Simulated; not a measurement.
```
CELL_PARAMETERS angstrom
4.21197 0.00000 0.00000
-2.10598 -3.64767 0.00000
0.00000 0.00000 -40.24065
ATOMIC_POSITIONS crystal
Mn 0.66667 0.33333 0.56585
Mn 0.00000 0.00000 0.23252
Mn 0.33333 0.66667 0.89918
In 0.66667 0.33333 0.33045
In 0.33333 0.66667 0.66378
In 0.00000 0.00000 0.99711
In 0.66667 0.33333 0.09969
In 0.33333 0.66667 0.43303
In 0.00000 0.00000 0.76636
Se 0.66667 0.33333 0.21643
Se 0.33333 0.66667 0.54976
Se 0.00000 0.00000 0.88309
Se 0.66667 0.33333 0.46019
Se 0.00000 0.00000 0.12685
Se 0.33333 0.66667 0.79352
Se 0.66667 0.33333 0.63021
Se 0.00000 0.00000 0.29687
Se 0.33333 0.66667 0.96354
Se 0.66667 0.33333 0.03452
Se 0.33333 0.66667 0.36786
Se 0.00000 0.00000 0.70119
```

Space group R3m; the calculation finds a residual pressure of about −3 GPa at this fixed cell; spin-polarised. Net moment 4.8 μB in the 7-atom cell of the calculation; other magnetic orders weren't tried. The cell comes from a database of computed structures, not from a measurement.

Method: DFT PBEsol, scalar-relativistic, plane waves, PAW.

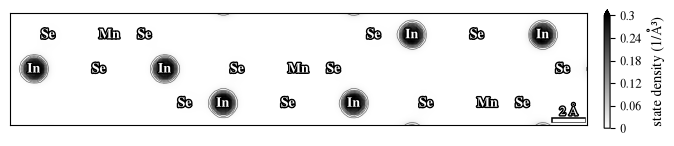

MnIn2Se4. Density of the Kohn–Sham states from −15.8 to −15.0 eV about the Fermi level (a separate group of bands (semicore or deep states)), scaled to one electron a cell: a map on the (110) plane of the conventional cell.

In a PAW calculation such maps are meaningful between the atoms, not at the nuclei.

Q: What is the character of these states?

A: Löwdin projections on the PAW files' atomic orbitals give In 4d (over 95 %).
- In space (atomic cells sized by Bader volumes) the density divides as In about 95 %, Se little and Mn little.
- It nearly vanishes midway along the shortest Mn–Se contact.
- The group holds 20 electrons when full, in the cell of the calculation (7 atoms).
- Little of the density lies between the atoms' surroundings.

The run took 4.1 min on 2 threads of Intel(R) Xeon(R) Processor @ 2.70GHz (shared host), peak memory 2.8 GiB.
